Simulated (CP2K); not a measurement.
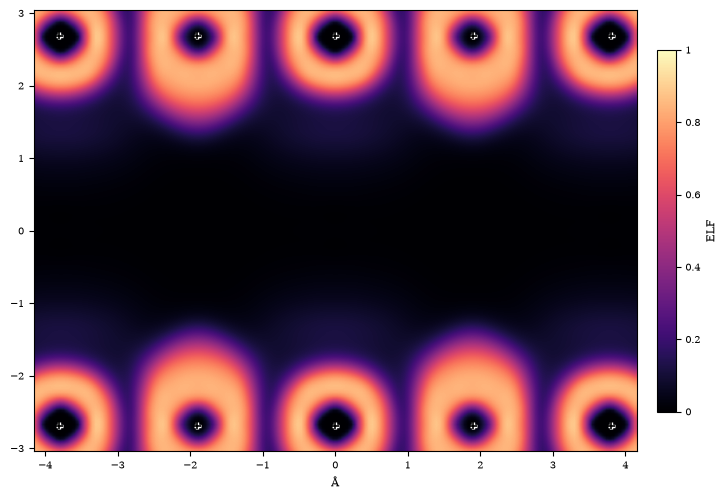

The electron localisation function on a plane through atoms (crosses mark nuclei in the plane).

The calculation used Kohn-Sham DFT of a periodic cell, PBE, GTH-PBE with SR-DZVP basis in CP2K.

Candidates:
A. WO₃, a = 3.81 Å, b = 3.81 Å, c = 3.81 Å, α = 90.00°, β = 90.00°, γ = 90.00°. Space group Pm-3m; a cell that goes back to a database of computed crystals (as listed there, or changed since), not necessarily the ambient phase.
B. MgO, a = 2.94 Å, b = 2.94 Å, c = 2.68 Å, α = 90.00°, β = 90.00°, γ = 120.00°. Space group P-6m2; a cell that goes back to a database of computed crystals (as listed there, or changed since), not necessarily the ambient phase; computed pressure about 3 GPa in this cell.

Which system is this?

Answer. Candidate A: WO₃ on the (101) plane of the conventional cell, which holds W and O. W–O (1.90 Å): the ELF peaks at about 0.90 in the valence shell of O, 0.5 Å from its nucleus, and drops to about 0.20 between the two atoms.

Cost: of two timed runs behind this (PBE single point; inputs of 2 to 4 atoms), the shorter took 16 s of wall time and the longer 35 s, on 1 to 4 threads or MPI ranks of Intel Xeon 6975P-C (Granite Rapids) or Intel Xeon Platinum 8259CL (Skylake/Cascade Lake). The hosts were shared with other jobs, which can slow a run.
